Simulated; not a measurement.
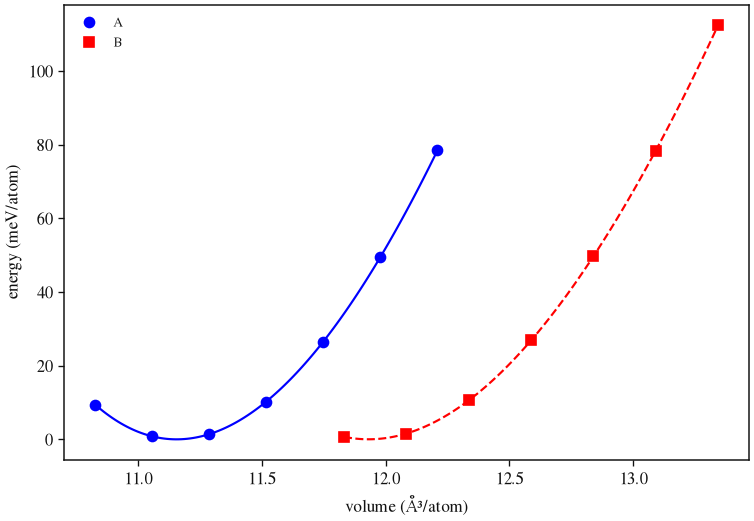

The figure compares two calculations of the energy against volume, each curve from its own zero. The first is for HfN, space group P6_3/mmc (No. 194).

The cell holds 4 atoms.

Computed with an electronic-structure code: all-electron LAPW DFT, no spin polarisation; energies at scaled volumes of the given cell, shape and fractions fixed, counted from the fit's minimum, third-order Birch-Murnaghan fit. Level: LDA.

k mesh 10×10×5; occupations Fermi–Dirac; smearing width 0.05 eV; potentials all electron LAPW, scalar relativistic; program settings basis error eV/atom 0.002.

In the second, N is replaced by C on all its sites, which gives HfC in the same structure. The second calculation uses k mesh 9×9×5.

Which of A and B is the second calculation, and what did the change do?

Answer. B. The equilibrium volume rises from 11.16 to 11.93 Å³/atom (+6.9 %) and the bulk modulus falls from 296 to 261 GPa (−12 %).

For both, limits of the calculation: the atomic fractions, and in a volume scan the shape, are frozen while scaling, which makes layered, chain and framework solids too stiff.

V0 and the bulk modulus come from third-order Birch–Murnaghan fits.

Timing: of two timed runs behind this (LDA equation of state; inputs of 4 atoms), the shorter took 91 s of wall time and the longer 2.6 min, on 2 threads of AMD EPYC 7R13 (Zen 3) or Arm Neoverse V1. The hosts were shared, and the program was a development build.
